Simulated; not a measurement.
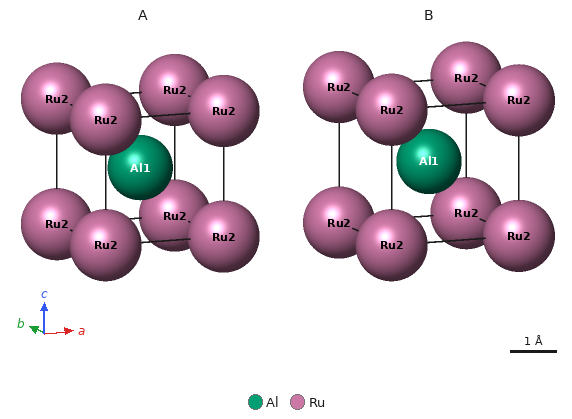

Two geometries of crystalline AlRu (a generated structure, set up in Pm-3m) (coarse preliminary run), drawn at one scale. One is the start of a relaxation, the other its converged end. The picture is a spheres-only view of the cell of the calculation, seen slightly off an axis.

Theory: DFT PBE, scalar-relativistic, plane waves, PAW. Set-up: plane-wave cutoff 420 eV; k-point mesh 8 × 8 × 8; occupations gaussian; smearing width 0.1 eV; no spin polarisation; cell and atoms relaxed; force threshold 0.05 eV/Å; at most 60 steps.

Q: Which geometry has the lower energy?

A: Structure B is the relaxed one. Case: V → Al on all its sites, cell and atoms relaxed. After 4 accepted moves (6 points after the start) the energy has fallen by 536 meV per atom. All forces vanish by symmetry, so only the cell relaxes. The pressure goes from 75.91 to 0.02 GPa. The SCF was repeated twice at an unchanged geometry on a basis and grid sized afresh for the cell, which shifted the energy by 4.3 meV per atom at most. The atoms keep their places relative to the cell (all moves are under 0.005 Å). The drawn cell changes as follows: a = b = c 2.785 → 3.005 Å (+7.9 %); the volume changes by +25.6 %. Near-neighbour distances that change, for instance: Ru2–Ru2 2.785 → 3.005 Å, Al1–Ru2 2.412 → 2.603 Å. The space group stays Pm-3m (No. 221). The run took roughly 8 core-seconds on a shared host.
